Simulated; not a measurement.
Consider this structure.

```cif
data_structure
_symmetry_space_group_name_H-M 'P -6 m 2'
_symmetry_Int_Tables_number 187
_cell_length_a 2.6718
_cell_length_b 2.6718
_cell_length_c 2.5789
_cell_angle_alpha 90.000
_cell_angle_beta 90.000
_cell_angle_gamma 120.000
_cell_volume 15.94
loop_
_atom_site_label
_atom_site_type_symbol
_atom_site_symmetry_multiplicity
_atom_site_Wyckoff_symbol
_atom_site_fract_x
_atom_site_fract_y
_atom_site_fract_z
_atom_site_occupancy
Cr1 Cr 1 f 0.66667 0.33333 0.50000 1
N1 N 1 c 0.33333 0.66667 0.00000 1
```

Say what kind of structure these coordinates give.

Chemical formula CrN. Space group P-6m2 (No. 187), lattice primitive hexagonal. This arrangement goes by the name tungsten carbide (WC) type. One cell contains 1 Cr, 1 N, 2 atoms in all. The coordination shell of Cr holds six N in a trigonal prismatic arrangement at 2.01 Å. N is coordinated by six Cr in a trigonal prismatic arrangement at 2.01 Å. Some metal-metal contacts may not be counted. The bonds build a three-dimensional framework.

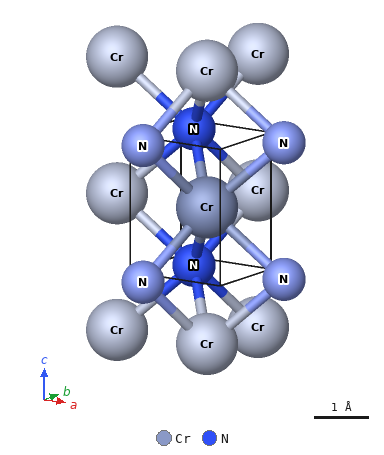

An orthographic ball-and-stick view of the structure, slightly off an axis. Thin lines show the conventional unit cell, with boundary atoms drawn in all their periodic places. Atoms outside the box are added where they are bonded to one inside, in fainter colours.

Provenance: a structure listed in the Materials Project. Earlier steps of the study may have refined or changed the cell and positions. It went into a calculation with the program.

The r2SCAN single point behind this (2 atoms in its input) needed 2.8 min (wall time) on one thread of Arm Neoverse V1, with a peak memory of 0.52 GiB. The command was `dft run input.yaml --threads 1 --pin off --max-ram 2560MiB --backend cpu --events-out ev --progress --plain --runs-dir out`. The host was shared, so the time is rough. The program was a development build.
